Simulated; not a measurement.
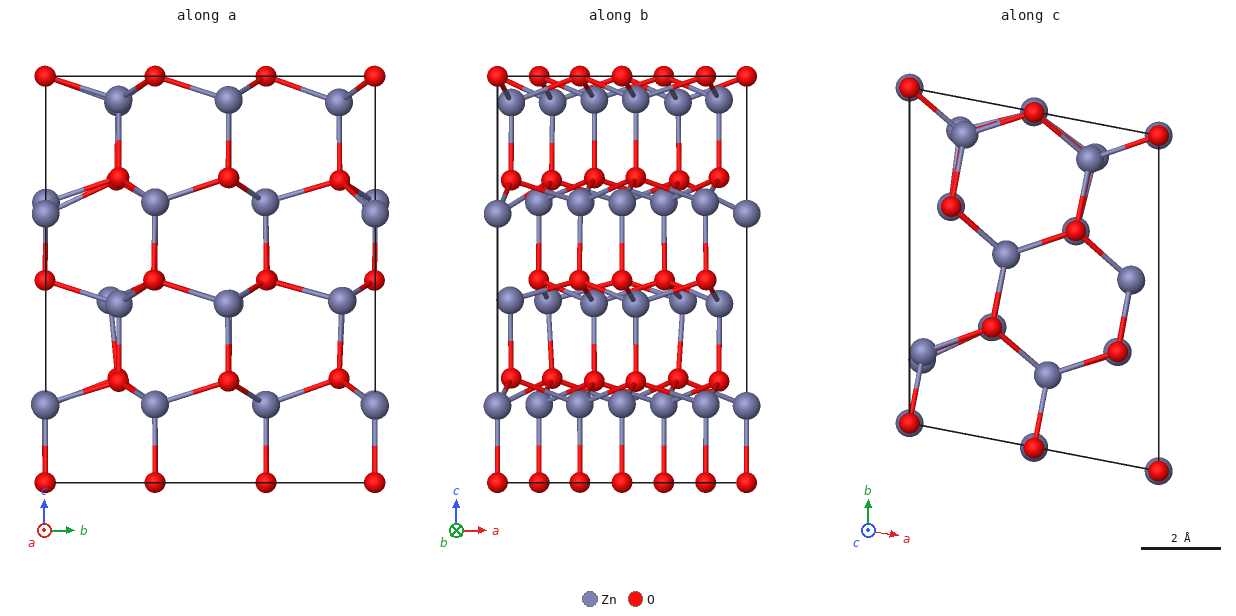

Shown here is a ball-and-stick view of the crystal, taken along the a axis, along the b axis and along the c axis. The frame is the cell (the run's own, in a reduced setting); atoms at its boundary are shown with their periodic copies.

The composition is Zn₂₄O₂₃.

What is O bonded to?

Answer. Each O has four Zn in a distorted tetrahedral arrangement at about 2.0 Å.

Describe the bonded network.

Answer. The bonds build a three-dimensional framework.

Starting structure: a measured structure from the Crystallography Open Database, repeated into a supercell with a point defect put in. The atoms were relaxed in a fixed cell with DFT, PBE, plane-wave PAW, scalar-relativistic.

The run behind this (47 atoms in its input) took 4 min of wall time on 4 threads of Intel Xeon 6975P-C (Granite Rapids), with a peak memory of 4.4 GiB. The host was shared, so the time is rough. The program was a development build.
